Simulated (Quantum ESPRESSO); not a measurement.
Run report: MgSe, fields calculation (part 2 of 2)

MgSe (Fm-3m, 2 atoms in the cell); Kohn-Sham DFT of a periodic cell, vdW-DF-C09, GBRV 1.5 PBE, no spin polarisation (Quantum ESPRESSO 7.5); cutoff 612.26 eV, 8×8×8 k-mesh, methfessel-paxton of 0.1 eV. The structure derives from an entry of the Crystallography Open Database. The geometry was changed: volume scaled by 0.88.

Geometry of the input (Å; fractional positions):
```
0.0000  2.6118  2.6118
2.6118  0.0000  2.6118
2.6118  2.6118  0.0000
Se 0.5000  0.5000  0.5000
Mg 0.0000  0.0000  0.0000
```

Log, continued:
```
          k = 0.3536 0.1768-0.1768 (  1230 PWs)   bands (ev):

   -66.8728 -33.6467 -33.6425 -33.6424  -5.1676   3.2639   6.4244   6.5668
    12.6765  14.0052  15.5140  16.0057  19.1821  20.0700

          k =-0.2652-0.4419 0.4419 (  1217 PWs)   bands (ev):

   -66.8727 -33.6481 -33.6428 -33.6424  -4.7975   2.3422   6.0503   6.5698
    12.5372  13.7119  14.8689  18.2446  19.0430  21.3897

          k =-0.1768-0.3536 0.3536 (  1226 PWs)   bands (ev):

   -66.8728 -33.6478 -33.6430 -33.6422  -4.8837   2.5456   5.9043   6.7873
    12.7449  13.8745  14.6743  18.2068  19.3850  19.5069

          k =-0.0884-0.2652 0.2652 (  1232 PWs)   bands (ev):

   -66.8729 -33.6459 -33.6428 -33.6418  -5.3394   3.7462   6.0755   7.1287
    13.1581  14.5436  14.9950  16.0425  17.2853  19.9234

          k = 0.0000-0.1768 0.1768 (  1229 PWs)   bands (ev):

   -66.8730 -33.6437 -33.6423 -33.6415  -5.8052   5.2844   6.6543   7.4072
    13.1064  14.6101  15.6403  15.8460  15.9121  18.3815

          k = 0.3536 0.0000 0.0000 (  1243 PWs)   bands (ev):

   -66.8729 -33.6446 -33.6428 -33.6428  -5.4429   4.6108   6.3530   6.3530
    12.4025  12.7561  16.1313  17.9481  17.9481  19.1551

          k = 0.4419 0.0884-0.0884 (  1236 PWs)   bands (ev):

   -66.8728 -33.6462 -33.6433 -33.6432  -5.0422   3.6548   5.7602   6.0848
    11.7632  12.9464  16.4933  17.5132  19.7934  21.0652

          k =-0.1768-0.5303 0.5303 (  1225 PWs)   bands (ev):

   -66.8727 -33.6472 -33.6441 -33.6431  -4.6732   2.9333   4.9326   6.0784
    11.6470  14.3674  16.5285  16.5658  20.7251  22.5141

          k =-0.0884-0.4419 0.4419 (  1223 PWs)   bands (ev):

   -66.8727 -33.6471 -33.6448 -33.6427  -4.6169   2.8897   4.4420   6.3360
    12.0563  15.2852  15.8846  17.3402  19.4699  19.8279

          k = 0.0000-0.3536 0.3536 (  1211 PWs)   bands (ev):

   -66.8728 -33.6464 -33.6443 -33.6422  -4.9226   3.3227   4.7857   6.7630
    12.9232  15.4094  15.5525  15.6591  17.8909  21.3582

          k = 0.5303-0.0000 0.0000 (  1238 PWs)   bands (ev):

   -66.8727 -33.6468 -33.6437 -33.6437  -4.7799   3.2775   5.7445   5.7445
    10.6646  11.8230  18.9239  19.9975  19.9975  20.2998

          k =-0.0884-0.6187 0.6187 (  1225 PWs)   bands (ev):

   -66.8727 -33.6472 -33.6444 -33.6438  -4.5272   2.9804   4.9922   5.6740
    10.6223  12.3336  18.8233  19.0142  21.0514  23.0017

          k = 0.0000-0.5303 0.5303 (  1214 PWs)   bands (ev):

   -66.8727 -33.6466 -33.6455 -33.6434  -4.4584   3.2932   3.8523   5.8948
    11.1415  14.2834  17.4214  18.3377  19.3663  21.1345

          k =-0.7071 0.0000 0.0000 (  1234 PWs)   bands (ev):

   -66.8726 -33.6477 -33.6441 -33.6441  -4.4591   2.7557   5.5243   5.5243
    10.0063  11.5053  20.7816  20.9978  21.3227  21.3227

          k = 0.3536 0.1768 0.0000 (  1228 PWs)   bands (ev):

   -66.8728 -33.6455 -33.6432 -33.6422  -5.2919   4.0233   5.7801   6.7064
    13.2680  13.8254  14.6177  16.9472  17.7533  20.9677

          k =-0.2652-0.4419 0.6187 (  1230 PWs)   bands (ev):

   -66.8727 -33.6469 -33.6439 -33.6426  -4.8509   3.0824   5.1716   6.3293
    13.0099  13.8563  15.3643  16.7902  19.5337  21.3570

          k =-0.1768-0.3536 0.5303 (  1218 PWs)   bands (ev):

   -66.8727 -33.6475 -33.6440 -33.6428  -4.6398   2.6457   5.0145   6.1381
    12.9554  13.5559  16.0898  17.4827  19.5217  20.7448

          k =-0.1768-0.5303 0.7071 (  1230 PWs)   bands (ev):

   -66.8727 -33.6468 -33.6442 -33.6435  -4.7058   3.2488   5.1143   5.6274
    11.7055  13.0380  16.3061  18.8682  20.1041  22.7228

          k =-0.0884-0.4419 0.6187 (  1217 PWs)   bands (ev):

   -66.8727 -33.6467 -33.6451 -33.6436  -4.4886   3.2189   4.2390   5.4480
    12.1030  14.4718  15.8203  17.7125  20.2534  22.1117

          k = 0.0000-0.3536 0.5303 (  1216 PWs)   bands (ev):

   -66.8727 -33.6464 -33.6454 -33.6431  -4.5565   3.2955   4.0557   5.7877
    12.6696  14.7357  15.7438  17.1197  19.9983  20.3161

          k =-0.7071 0.1768-0.0000 (  1222 PWs)   bands (ev):

   -66.8726 -33.6472 -33.6446 -33.6441  -4.4348   3.0259   4.8760   5.0996
    11.1582  12.7567  17.7956  18.9109  21.5545  23.2477

          k =-0.7071 0.3536 0.0000 (  1216 PWs)   bands (ev):

   -66.8726 -33.6459 -33.6459 -33.6441  -4.4101   3.7980   3.7980   4.7608
    12.8910  15.4125  15.5855  15.5855  22.2321  22.2321

     the Fermi energy is     6.8246 ev

!    total energy              =    -168.92766244 Ry
     estimated scf accuracy    <          2.1E-10 Ry
     smearing contrib. (-TS)   =      -0.00016473 Ry
     internal energy E=F+TS    =    -168.92749771 Ry

     The total energy is F=E-TS. E is the sum of the following terms:
     one-electron contribution =     -97.40357551 Ry
     hartree contribution      =      50.86140101 Ry
     xc contribution           =     -45.97005799 Ry
     ewald contribution        =     -76.41526522 Ry

     convergence has been achieved in   9 iterations

     Forces acting on atoms (cartesian axes, Ry/au):

     atom    1 type  1   force =     0.00000000   -0.00000000   -0.00000000
     atom    2 type  2   force =    -0.00000000    0.00000000    0.00000000

     Total force =     0.000000     Total SCF correction =     0.000000

     Computing stress (Cartesian axis) and pressure

          total   stress  (Ry/bohr**3)                   (kbar)     P=     -166.83
  -0.00113407  -0.00000000   0.00000000         -166.83       -0.00        0.00
  -0.00000000  -0.00113407  -0.00000000           -0.00     -166.83       -0.00
   0.00000000  -0.00000000  -0.00113407            0.00       -0.00     -166.83

=------------------------------------------------------------------------------=
   JOB DONE.
=------------------------------------------------------------------------------=
```

File pp_potential.out:
```
This program is part of the open-source Quantum ESPRESSO suite
     for quantum simulation of materials; please cite
         "P. Giannozzi et al., J. Phys.:Condens. Matter 21 395502 (2009);
         "P. Giannozzi et al., J. Phys.:Condens. Matter 29 465901 (2017);
         "P. Giannozzi et al., J. Chem. Phys. 152 154105 (2020);
          URL
     in publications or presentations arising from this work. More details at

     ./tmp/pwscf.save/

     IMPORTANT: XC functional enforced from input :
     Exchange-correlation= VDW-DF-C09
                           (   1   4  16   0   1   0   0)
     Any further DFT definition will be discarded
     Please, verify this is what you really want

     G-vector sticks info
     --------------------
     sticks:   dense  smooth     PW     G-vecs:    dense   smooth      PW
     Sum        1213     595    199                27725     9841    1759

     Using Slab Decomposition

     %%%%%%%%%%%%%%%%%%%%%%%%%%%%%%%%%%%%%%%%%%%%%%%%%%%%%%%%%%%%%%%%%%%%%%%%
     %                                                                      %
     % You are using vdW-DF, which was implemented by the Thonhauser group. %
     % Please cite the following two papers that made this development      %
     % possible and the two reviews that describe the various versions:     %
     %                                                                      %
     %   T. Thonhauser et al., PRL 115, 136402 (2015).                      %
     %   T. Thonhauser et al., PRB 76, 125112 (2007).                       %
     %   K. Berland et al., Rep. Prog. Phys. 78, 066501 (2015).             %
     %   D.C. Langreth et al., J. Phys.: Condens. Matter 21, 084203 (2009). %
     %                                                                      %
     % If you are calculating stress with vdW-DF, please also cite:         %
     %                                                                      %
     %   R. Sabatini et al., J. Phys.: Condens. Matter 24, 424209 (2012).   %
     %                                                                      %
     %%%%%%%%%%%%%%%%%%%%%%%%%%%%%%%%%%%%%%%%%%%%%%%%%%%%%%%%%%%%%%%%%%%%%%%%

     %%%%%%%%%%%%%%%%%%%%%%%%%%%%%%%%%%%%%%%%%%%%%%%%%%%%%%%%%%%%%%%%%%%%%%%%
     %                                                                      %
     %  vdW-DF NEWS:                                                        %
     %                                                                      %
     %  * vdW-DF3 is now available. DOI: 10.1021/acs.jctc.0c00471           %
     %    use with input_dft = 'vdW-DF3-opt1' or 'vdW-DF3-opt2'             %
     %                                                                      %
     %  * Unscreened and range-separated hybrid vdW-DF-cx functionals       %
     %    DOI: 10.1063/1.4986522 and 10.1088/1361-648X/ac2ad2               %
     %    use with input_dft = 'vdW-DF-cx0'    and 'vdW-DF-ahcx'            %
     %  * Unscreened and range-separated hybrid vdW-DF2-b86r functionals    %
     %    DOI: 10.1063/1.4986522 and DOI: 10.1103/PhysRevX.12.041003        %
     %    use with input_dft = 'vdW-DF2-br0' and 'vdW-DF2-ahbr'             %
     %                                                                      %
     %%%%%%%%%%%%%%%%%%%%%%%%%%%%%%%%%%%%%%%%%%%%%%%%%%%%%%%%%%%%%%%%%%%%%%%%

     Calling punch_plot, plot_num =  11
     Writing data to file  potential.dat
     Reading data from file  potential.dat

     Writing data to be plotted to file potential.cube
     Plot Type: 3D                     Output format: Gaussian cube

=------------------------------------------------------------------------------=
   JOB DONE.
=------------------------------------------------------------------------------=
```

File pp_potential_ks.out:
```
This program is part of the open-source Quantum ESPRESSO suite
     for quantum simulation of materials; please cite
         "P. Giannozzi et al., J. Phys.:Condens. Matter 21 395502 (2009);
         "P. Giannozzi et al., J. Phys.:Condens. Matter 29 465901 (2017);
         "P. Giannozzi et al., J. Chem. Phys. 152 154105 (2020);
          URL
     in publications or presentations arising from this work. More details at

     ./tmp/pwscf.save/

     IMPORTANT: XC functional enforced from input :
     Exchange-correlation= VDW-DF-C09
                           (   1   4  16   0   1   0   0)
     Any further DFT definition will be discarded
     Please, verify this is what you really want

     G-vector sticks info
     --------------------
     sticks:   dense  smooth     PW     G-vecs:    dense   smooth      PW
     Sum        1213     595    199                27725     9841    1759

     Using Slab Decomposition

     %%%%%%%%%%%%%%%%%%%%%%%%%%%%%%%%%%%%%%%%%%%%%%%%%%%%%%%%%%%%%%%%%%%%%%%%
     %                                                                      %
     % You are using vdW-DF, which was implemented by the Thonhauser group. %
     % Please cite the following two papers that made this development      %
     % possible and the two reviews that describe the various versions:     %
     %                                                                      %
     %   T. Thonhauser et al., PRL 115, 136402 (2015).                      %
     %   T. Thonhauser et al., PRB 76, 125112 (2007).                       %
     %   K. Berland et al., Rep. Prog. Phys. 78, 066501 (2015).             %
     %   D.C. Langreth et al., J. Phys.: Condens. Matter 21, 084203 (2009). %
     %                                                                      %
     % If you are calculating stress with vdW-DF, please also cite:         %
     %                                                                      %
     %   R. Sabatini et al., J. Phys.: Condens. Matter 24, 424209 (2012).   %
     %                                                                      %
     %%%%%%%%%%%%%%%%%%%%%%%%%%%%%%%%%%%%%%%%%%%%%%%%%%%%%%%%%%%%%%%%%%%%%%%%

     %%%%%%%%%%%%%%%%%%%%%%%%%%%%%%%%%%%%%%%%%%%%%%%%%%%%%%%%%%%%%%%%%%%%%%%%
     %                                                                      %
     %  vdW-DF NEWS:                                                        %
     %                                                                      %
     %  * vdW-DF3 is now available. DOI: 10.1021/acs.jctc.0c00471           %
     %    use with input_dft = 'vdW-DF3-opt1' or 'vdW-DF3-opt2'             %
     %                                                                      %
     %  * Unscreened and range-separated hybrid vdW-DF-cx functionals       %
     %    DOI: 10.1063/1.4986522 and 10.1088/1361-648X/ac2ad2               %
     %    use with input_dft = 'vdW-DF-cx0'    and 'vdW-DF-ahcx'            %
     %  * Unscreened and range-separated hybrid vdW-DF2-b86r functionals    %
     %    DOI: 10.1063/1.4986522 and DOI: 10.1103/PhysRevX.12.041003        %
     %    use with input_dft = 'vdW-DF2-br0' and 'vdW-DF2-ahbr'             %
     %                                                                      %
     %%%%%%%%%%%%%%%%%%%%%%%%%%%%%%%%%%%%%%%%%%%%%%%%%%%%%%%%%%%%%%%%%%%%%%%%

     Calling punch_plot, plot_num =   1
     Writing data to file  potential_ks.dat
     Reading data from file  potential_ks.dat

     Writing data to be plotted to file potential_ks.cube
     Plot Type: 3D                     Output format: Gaussian cube

=------------------------------------------------------------------------------=
   JOB DONE.
=------------------------------------------------------------------------------=
```

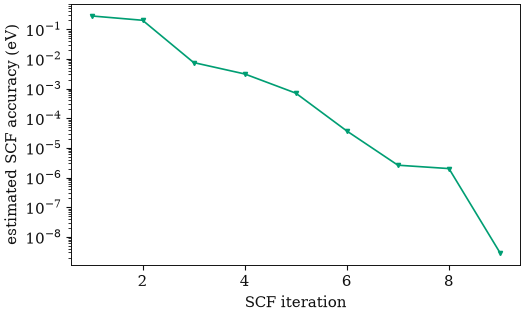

**Figure 1.** Convergence of the self-consistent field: estimated SCF accuracy against the iteration. The field takes 9 iterations in all.

Results in brief:

- outcome: converged
- space group (tolerance 0.01 Å): Fm-3m (225)
- electrons treated: 15.500
- free energy: −2298.3779 eV
- Fermi energy: 6.825 eV
- gap on the k-point mesh: none (metallic)
- pressure: −16.68 GPa
- largest force (length of the vector): under 0.001 eV/Å
- wall time: 3.9 min
- peak memory: 0.15 GiB

Notes:

Settings noted for this run: mixing_beta set to 0.1; tot_charge set to 0.5. Also noted for this run: potentials made for another functional. Points of doubt noted for this run: potentials made for another functional. The cell is under a tension of 16.7 GPa at this level, so it is not at its volume of zero pressure.

Hardware used: one thread of Arm Neoverse V2. The host was shared with other jobs.
